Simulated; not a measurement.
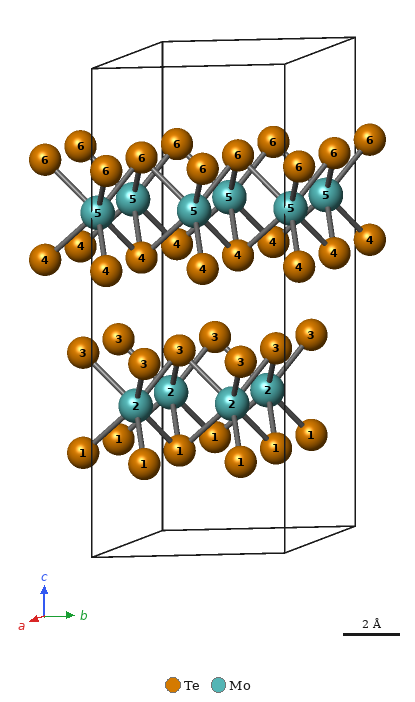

The structure (ball-and-stick view of the 2 × 2 repeat of the cell, with the vacuum cut short, seen slightly off an axis; bonded neighbours outside the cell are drawn too; atoms are numbered from 1 in the order of the input). An atom can appear more than once, as a periodic image. Near neighbours in the periodic cell (some may lie outside the picture): Te has 3 Mo at 2.72 Å; Mo has 6 Te at 2.72 Å.

**Single-point calculation, with input and output: MoTe2**

The run: single-point calculation of MoTe2 (slab, 6 atoms in the cell). Method and program: DFT PBE+D3(BJ), scalar-relativistic, plane waves, PAW, PAW set soft_1, no spin polarisation.

The structure derives from an entry of the Crystallography Open Database. Figures and captions count atoms from 1; the log counts them from 0 in places.

### The input
```yaml
crystal:
  lattice:
    - [3.5038816881, 0.0, 0.0]
    - [-1.751940844, 3.0344505538, 0.0]
    - [0.0, 0.0, 24.7677198395]
  atoms:
    - { symbol: Te, position: [0.3333333333, 0.6666666667, 0.1816881017] }
    - { symbol: Mo, position: [0.6666666667, 0.3333333333, 0.2550468917] }
    - { symbol: Te, position: [0.3333333333, 0.6666666667, 0.3284056818] }
    - { symbol: Te, position: [0.5, 1.3333333333, 0.468911147] }
    - { symbol: Mo, position: [0.8333333333, 1.0, 0.5422699371] }
    - { symbol: Te, position: [0.5, 1.3333333333, 0.6156287272] }
basis:
  ecutwfc: 420
kpoints:
  mp_grid: { grid: [9, 9, 1] }
hamiltonian:
  xc: pbe
  pseudopotentials: { kind: paw, paw: { folder: soft_1 } }
  dispersion: d3bj
scf:
  occupations: { method: gaussian, width: 0.05 }
output:
  forces: true
  eigenvalues: true
  write_density: true
  write_potential: true
  elf: true
  volumetric_format: npy
efield:
  axis: 3
  dipole_correction: true
  ramp_width: 0.04
```

Command:
```bash
dft run input.yaml --threads 2 --pin off --max-ram 6144MiB --backend cpu --events-out ev --progress --plain --runs-dir out
```

### Log
```
Engine: dft, aarch64-unknown-linux-gnu
Pseudopotentials: kind: paw
Pseudopotential: Te, paw, valence charge 16, recommended cutoff 420 eV (normal), [file]
Pseudopotential: Mo, paw, valence charge 14, recommended cutoff 420 eV (normal), [file]
Functional definition: PBE
  parameter kappa = 0.804
  parameter beta = 0.06672455060314922
  exchange = pbe_x(kappa = kappa, mu = beta*pi^2/3)
  correlation = pbe_c(beta = beta)
Crystal: 6 atoms, lattice volume = 263.339 Å³
Basis set: ecut = 420 eV, 5141 PW (Γ), exchange–correlation on 48×48×360 points (8 copies of the dense FFT grid, shifted against one another)
Bands: 56, of which v1, the nominal top of the filled ones, is band 46 counted from 1 (45 counted from 0)
Symmetry: 1 space group operations
Space group: P1 (ITA 1), of the structure as read, at distance tolerance 6.4e-5 Å
k-points: 41 of 81 (time reversal used)
Non-local potential: Te, projectors of the file, l = 0: 2, l = 1: 2, l = 2: 2, l = 3: 1
Non-local potential: Mo, projectors of the file, l = 0: 3, l = 1: 2, l = 2: 2, l = 3: 1
PAW form: soft (Blöchl's): semilocal exchange-correlation on the pseudo side does not see the compensation charge
PAW one-centre angular grid: Te, 590 points (default); XC on 64 Gauss nodes
PAW one-centre angular grid: Mo, 590 points (default); XC on 64 Gauss nodes
Initial density: superposition of atomic densities (neutral atoms: chi_scale 0, normalization atom)
Initial wavefunctions: pseudopotential atomic-orbital guess
Functional: x = pbe(κ = 0.804, μ = 0.2195149727645171), c = pbe(β = 0.06672455060314922)
SCF iter   1: F=—  HF=-37837.887793 eV  |F-HF|=—  |Δ(HF+E_count)|=         —  Δρ=3.68e-2  dr2=4.82e0  ethr=3.10e-3  p=-0.000 e·Å  D=-8.90e-8 V/Å  ΔV_dip=0.00 eV  dr2_dipole=5.33e-5  V_vac-E_F(+/−)=4.99/4.99 eV  ⟨swp⟩=11.4  Hψ=10846  notcnv=0
efield: sawtooth ramp at fractional position 0.8787 (placed from the atoms, in the widest stretch of the axis that holds none; the zero of the levels goes with the place), width 0.0400; the density the first Hamiltonian is built on has a dipole p = -0.000 e·Å; the dipole correction subtracts the counter field D = -8.90e-8 V/Å, which shifts the + side's vacuum level by +0.00 eV against the − side's; the planar-averaged density in the ramp window peaks in size at 5.7e-7 e/Å³
preconditioner: auto → Resta (q_TF=auto, 2.290 Å⁻¹)  ε∞=4.2  [insulator: Δε(μ)=1.172 eV  Ē_g=7.692 eV  σ=0.050 eV  W_gap=1.00  n_scr=60 (ndim 8)  ℏωp=13.7 eV  f_vac=0.421  D(μ)=0.00/eV (n_scr^D=0)  ε∞_Penn≈4.2  vacuum switching on, ρ_ref=4.3e-3 e/Å³]
SCF iter   2: F=—  HF=-37837.006972 eV  |F-HF|=—  |Δ(HF+E_count)|=   8.81e-1  Δρ=1.64e-2  dr2=2.89e0  ethr=3.10e-3  p=-0.002 e·Å  D=-1.03e-3 V/Å  ΔV_dip=0.03 eV  dr2_dipole=6.38e-7  V_vac-E_F(+/−)=5.35/5.32 eV  ⟨swp⟩=3.0  Hψ=4224  notcnv=0  defer=120
SCF iter   3: F=—  HF=-37836.715020 eV  |F-HF|=—  |Δ(HF+E_count)|=   2.92e-1  Δρ=1.19e-2  dr2=4.48e-1  ethr=3.10e-3  p=-0.001 e·Å  D=-9.35e-4 V/Å  ΔV_dip=0.02 eV  dr2_dipole=1.01e-5  V_vac-E_F(+/−)=4.61/4.59 eV  ⟨swp⟩=2.6  Hψ=2963  notcnv=0  defer=120
SCF iter   4: F=—  HF=-37836.641649 eV  |F-HF|=—  |Δ(HF+E_count)|=   7.34e-2  Δρ=5.02e-3  dr2=8.20e-2  ethr=4.86e-4  p=-0.002 e·Å  D=-1.38e-3 V/Å  ΔV_dip=0.03 eV  dr2_dipole=2.00e-7  V_vac-E_F(+/−)=4.52/4.48 eV  ⟨swp⟩=2.0  Hψ=3102  notcnv=0  defer=120
SCF iter   5: F=—  HF=-37836.626737 eV  |F-HF|=—  |Δ(HF+E_count)|=   1.49e-2  Δρ=1.02e-3  dr2=6.46e-3  ethr=8.91e-5  p=-0.002 e·Å  D=-1.40e-3 V/Å  ΔV_dip=0.03 eV  dr2_dipole=7.42e-6  V_vac-E_F(+/−)=4.36/4.33 eV  ⟨swp⟩=2.0  Hψ=3128  notcnv=0  defer=120
SCF iter   6: F=—  HF=-37836.626341 eV  |F-HF|=—  |Δ(HF+E_count)|=   3.96e-4  Δρ=3.68e-4  dr2=3.26e-3  ethr=7.02e-6  p=-0.003 e·Å  D=-1.82e-3 V/Å  ΔV_dip=0.05 eV  dr2_dipole=9.63e-6  V_vac-E_F(+/−)=4.35/4.31 eV  ⟨swp⟩=2.1  Hψ=2815  notcnv=0  defer=120
SCF iter   7: F=—  HF=-37836.626296 eV  |F-HF|=—  |Δ(HF+E_count)|=   4.52e-5  Δρ=1.50e-4  dr2=2.35e-4  ethr=3.55e-6  p=-0.002 e·Å  D=-1.54e-3 V/Å  ΔV_dip=0.04 eV  dr2_dipole=1.08e-6  V_vac-E_F(+/−)=4.31/4.27 eV  ⟨swp⟩=2.0  Hψ=2486  notcnv=0  defer=120
SCF iter   8: F=—  HF=-37836.626304 eV  |F-HF|=—  |Δ(HF+E_count)|=   7.84e-6  Δρ=1.23e-4  dr2=1.67e-4  ethr=2.55e-7  p=-0.003 e·Å  D=-1.95e-3 V/Å  ΔV_dip=0.05 eV  dr2_dipole=2.56e-5  V_vac-E_F(+/−)=4.29/4.25 eV  ⟨swp⟩=2.0  Hψ=2905  notcnv=0  defer=120
SCF iter   9: F=—  HF=-37836.626290 eV  |F-HF|=—  |Δ(HF+E_count)|=   1.39e-5  Δρ=4.07e-5  dr2=1.08e-5  ethr=1.81e-7  p=-0.002 e·Å  D=-1.56e-3 V/Å  ΔV_dip=0.04 eV  dr2_dipole=4.83e-7  V_vac-E_F(+/−)=4.29/4.25 eV  ⟨swp⟩=2.0  Hψ=2465  notcnv=0  defer=120
SCF iter  10: F=—  HF=-37836.626331 eV  |F-HF|=—  |Δ(HF+E_count)|=   4.17e-5  Δρ=1.03e-5  dr2=4.59e-7  ethr=1.17e-8  p=-0.002 e·Å  D=-1.62e-3 V/Å  ΔV_dip=0.04 eV  dr2_dipole=1.58e-8  V_vac-E_F(+/−)=4.29/4.25 eV  ⟨swp⟩=2.0  Hψ=2787  notcnv=0  defer=120
SCF iter  11: F=—  HF=-37836.626332 eV  |F-HF|=—  |Δ(HF+E_count)|=   1.53e-7  Δρ=5.65e-6  dr2=3.58e-7  ethr=1.09e-10  p=-0.002 e·Å  D=-1.58e-3 V/Å  ΔV_dip=0.04 eV  dr2_dipole=1.38e-7  V_vac-E_F(+/−)=4.28/4.24 eV  ⟨swp⟩=20.9  Hψ=19257  notcnv=0
SCF iter  12: F=—  HF=-37836.626332 eV  |F-HF|=—  |Δ(HF+E_count)|=   6.27e-9  Δρ=3.93e-6  dr2=1.54e-7  ethr=3.89e-10  p=-0.002 e·Å  D=-1.62e-3 V/Å  ΔV_dip=0.04 eV  dr2_dipole=4.54e-8  V_vac-E_F(+/−)=4.28/4.24 eV  ⟨swp⟩=2.0  Hψ=2558  notcnv=0
SCF iter  13: F=-37836.626332 eV  HF=-37836.626332 eV  |F-HF|=1.63e-8  |Δ(HF+E_count)|=   8.64e-9  Δρ=1.30e-6  dr2=2.02e-8  ethr=1.09e-10  p=-0.002 e·Å  D=-1.61e-3 V/Å  ΔV_dip=0.04 eV  dr2_dipole=1.14e-9  V_vac-E_F(+/−)=4.28/4.24 eV  ⟨swp⟩=10.2  Hψ=14384  notcnv=0
SCF 1 converged in 13 iterations: F = -37836.626332 eV  dr2 = 2.02e-8
  greatest PAW one-centre occupation: 0.999 electrons in one spin orbital (limit 2), on the Mo atom at site 1 (counted from 0), in its partial waves of l = 0
```

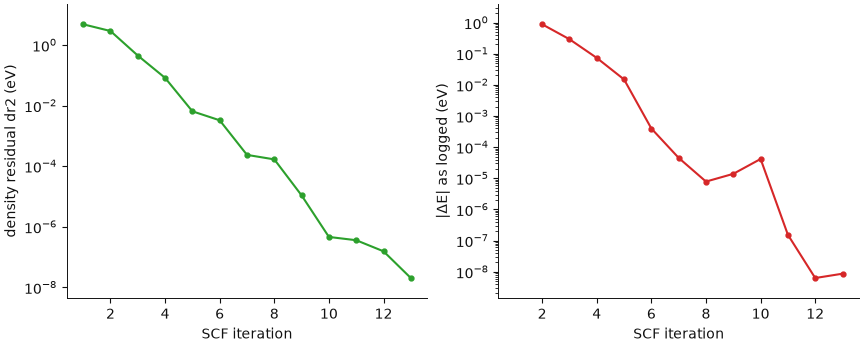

Convergence of the self-consistent field: density residual dr2 and size of the energy change against the SCF iteration. The residual falls at every step.

```
WARN: The output density's exchange-correlation potential varies sharply where the density is thin. Do not read a vacuum level from v_tot or v_xc, or from such a field of the output density. On a cell that repeats whose density bears no net charge and no dipole along the vacuum's axis use v_es (v_loc + v_h of the components); under efield.dipole_correction with no amplitude use v_es + v_field, which holds any external_charges[].barrier, or the levels of the report's work_function block, which leave it out; under a non-zero efield.amplitude the vacuum is tilted and has no level; on a cell that repeats and bears such a dipole with no correction it is tilted too, and efield.dipole_correction with no amplitude gives each side of its ramp a level where efield: is served; in a cell that repeats whose density bears a net charge (total_charge, or a fill off its count) it is curved and has none; of a slab under crystal.periodic whose density bears no net charge use v_es, which has a level on each side, short of where the two are joined; of another it falls or rises all the way out and has none; of a slab beside external_charges read slab_vacuum_level instead, which it has where they leave it neutral. The grid or the basis barely resolves most such structure, and the values can differ between equally converged runs; as a rule a tighter scf.convergence.dr2_threshold does not remove it. Where the density itself ripples (under the LDA too) a higher basis.ecutwfc lessens it. The files hold the spikes' plane waves up to the density's cutoff. Files: v_tot_of_output_density and the like, and their columns of v_z.tsv (output.write_potential); v_xc_of_output_density and the like, and their columns of v_comp_z.tsv (output.write_potential_components). Measured: with its Gaussian average of σ = 0.25 Å subtracted twice, the exchange-correlation potential is over 0.1 eV at 108 of the grid points where the equally averaged density (valence and model cores) is under 1e-3 e/Å³, and 0.412 eV at the most among them, at an averaged density of 4.3e-8 e/Å³. See output.write_potential in the manual, Limitations
SCF converged after 13 iterations
Free energy (F): -37836.626332 eV
Harris-Foulkes:  -37836.626332 eV  (|F-HF|=1.63e-8)
Internal energy: -37836.626332 eV  (E = F + TS)
E sigma→0 (E₀):  -37836.626332 eV
Fermi energy:    5.491726 eV
Dipole field:    D = -0.001567 V/Å  (p = -0.002281 e·Å, saw-weighted, corrected)
Work function:   Φ+ = 4.2831 eV   Φ− = 4.2443 eV
Levels:          The Fermi level and band energies are counted from a zero that moves with the ramp; work functions are not
--- Per-component energies (eV) ---
  E_band       = -1823.247370
  E_kinetic    = 1536.260555
  E_local      = -70497.682887  (includes V_loc(G=0)·N_el)
  E_nonlocal   = 565.179196
  E_hartree    = 34664.679764
  E_xc         = -842.326423
  E_vxc        = -847.355635  (∫ρ·V_xc dr)
  E_paw        = -25112.440189  (= ΣΔE_a)
  E_vpaw       = -1909.019430  (= ΣTr[D̂ρ^β])
  E_aug_tail   = 0.000465  (compensation charges beyond the density's cutoff)
  E_efield     = 0.000002  (sawtooth field / dipole correction)
  E_vefield    = 0.000004  (∫n·V_field dr)
  E_ewald      = 21852.492680
  E_disp       = -2.789493  (pairwise vdW)
  E_smearing   = -0.000000  (= −TS)
  E_closure    = 0.000000  (closes the sum)
  Σ components = -37836.626332   (vs F -37836.626332, Δ=0.00e0)
--- Forces (eV/Å), atoms counted from 1 ---
  atom   1  Te     0.00476129    -0.00024877     0.02182822
  atom   2  Mo    -0.01877694     0.00926558    -0.00458766
  atom   3  Te    -0.05849438     0.03292334     0.02316425
  atom   4  Te     0.05520899    -0.03413343    -0.00624911
  atom   5  Mo     0.01577848    -0.00924212    -0.02450519
  atom   6  Te     0.00152236     0.00143538    -0.00966002
  max |Σ_I F_I| component: 9.49e-6 eV/Å
--- Band table (eV; the first three rows and the last of 41) ---
  k-point 0: bands = ["-55.7468", "-55.7115", "-31.6387", "-31.6376", "-31.6261", "-31.6261", "-31.6051", "-31.6039", "-31.5884", "-31.5884", "-31.5723", "-31.5708", "-31.5547", "-31.5545", "-31.5514", "-31.5378", "-31.5370", "-31.5331", "-31.5171", "-31.5164", "-31.5160", "-31.4945", "-29.9183", "-29.8818", "-29.7508", "-29.7496", "-29.7159", "-29.7154", "-7.8821", "-7.7308", "-6.9798", "-6.7666", "-0.4887", "0.1171", "2.4864", "3.3092", "3.3100", "3.3442", "3.3449", "3.5944", "4.0834", "4.0862", "4.1210", "4.1224", "4.2071", "4.8810", "8.0197", "8.0886", "8.1295", "8.1636", "8.3327", "8.3644", "8.4047", "8.4637", "9.1054", "9.3179"]
  k-point 1: bands = ["-55.7457", "-55.7104", "-31.6377", "-31.6349", "-31.6277", "-31.6234", "-31.6039", "-31.6018", "-31.5896", "-31.5857", "-31.5733", "-31.5719", "-31.5576", "-31.5549", "-31.5501", "-31.5392", "-31.5378", "-31.5318", "-31.5191", "-31.5167", "-31.5155", "-31.4932", "-29.9099", "-29.8735", "-29.7671", "-29.7535", "-29.7329", "-29.7186", "-7.7068", "-7.5563", "-6.8523", "-6.6460", "-0.2988", "0.3036", "2.3544", "2.9261", "2.9643", "3.1688", "3.4538", "3.4882", "3.8615", "3.8982", "4.0123", "4.2213", "4.2762", "4.8464", "7.4283", "7.4767", "7.5117", "7.6166", "7.9794", "8.0573", "8.2140", "8.2766", "9.3462", "9.5516"]
  k-point 2: bands = ["-55.7428", "-55.7075", "-31.6373", "-31.6307", "-31.6277", "-31.6168", "-31.6040", "-31.5948", "-31.5919", "-31.5790", "-31.5764", "-31.5745", "-31.5634", "-31.5559", "-31.5472", "-31.5430", "-31.5399", "-31.5284", "-31.5246", "-31.5178", "-31.5125", "-31.4899", "-29.8890", "-29.8525", "-29.8100", "-29.7759", "-29.7615", "-29.7267", "-7.2094", "-7.0631", "-6.4916", "-6.3073", "0.1868", "0.7550", "1.9098", "1.9695", "2.0449", "2.3489", "3.3783", "3.4169", "3.6079", "3.8392", "3.8750", "4.0051", "4.1184", "4.3678", "6.4240", "6.6752", "7.0566", "7.2708", "7.3387", "7.3947", "8.4072", "8.5031", "9.8984", "10.1050"]
  k-point 40: bands = ["-55.7379", "-55.7026", "-31.6446", "-31.6262", "-31.6169", "-31.6098", "-31.6081", "-31.5894", "-31.5838", "-31.5830", "-31.5797", "-31.5702", "-31.5667", "-31.5584", "-31.5492", "-31.5448", "-31.5426", "-31.5285", "-31.5227", "-31.5204", "-31.5081", "-31.4843", "-29.8745", "-29.8537", "-29.8405", "-29.8170", "-29.7834", "-29.7487", "-6.0705", "-5.9374", "-5.6851", "-5.5514", "-0.0261", "0.0928", "0.6253", "0.7839", "1.3064", "1.7382", "2.3485", "2.4767", "3.2098", "3.3474", "3.4006", "3.6668", "4.5614", "4.6218", "6.2017", "6.4986", "6.6525", "6.7080", "7.5008", "7.6090", "8.3276", "8.6334", "9.7266", "10.3570"]
```

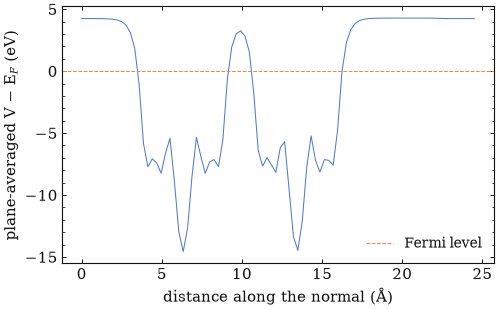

Plane average of the electrostatic potential energy of an electron across the cell, from the Fermi level. The vacuum level lies 4.28 eV above the Fermi level on the upper side and 4.24 eV on the lower.

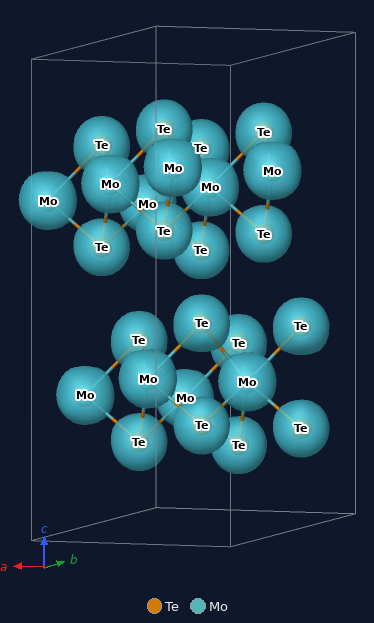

Isosurface of the valence electron density at 0.6 e/Å³ (cyan), seen at an oblique angle. Sticks mark near contacts. At this value the density breaks into separate islands; it holds about 70 % of the electrons treated as valence (semicore included). It is pinched off along the Te–Mo (2.72 Å) contacts. On the grid the lowest density along these lines, outside the cores, is 0.45 e/Å³ (Te–Mo, 2.72 Å). In a PAW calculation such maps are meaningful between the atoms, not at the nuclei.

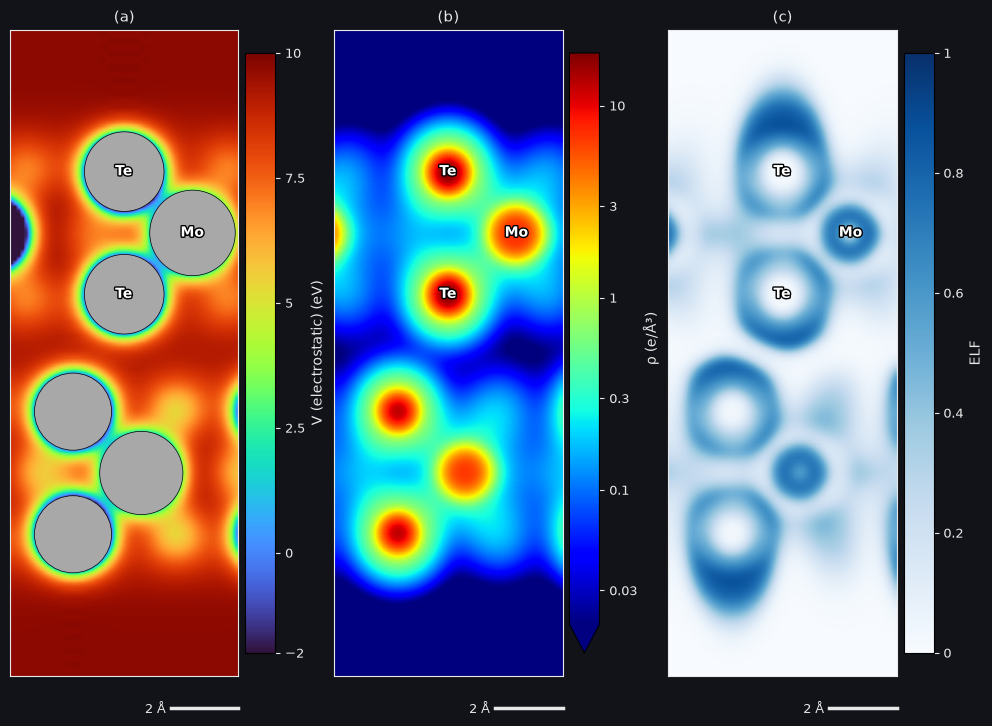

(a) electrostatic potential energy of an electron; (b) valence pseudo-density; (c) ELF on the (110) plane of the calculation cell, a cut from vacuum to vacuum. Grey discs, where drawn, cover atomic cores. Te–Mo (2.72 Å): the density is about 0.45 e/Å³ at the midpoint; the ELF is about 0.55 at the midpoint. The density dies away to nearly zero in the vacuum. The strong features right at Mo lie inside the PAW spheres (semicore, d or f shells) and say nothing about bonding.

### Results in brief

```csv
quantity,value
outcome,converged
electrons treated,92
free energy,−37836.6263 eV
"vacuum level above the Fermi level, top face",4.28 eV
"vacuum level above the Fermi level, bottom face",4.24 eV
Fermi energy,5.492 eV
gap on the k-point mesh,1.08 eV
vacuum level above the Fermi level (upper face),4.28 eV
largest force (length of the vector),0.071 eV/Å
hardware,"2 threads of Arm Neoverse V2, 24 GiB of memory available, shared host"
wall time,50 s (CPU time 100 s)
peak memory,0.74 GiB
```

The program warns: the exchange-correlation potential is rough where the density is thin.
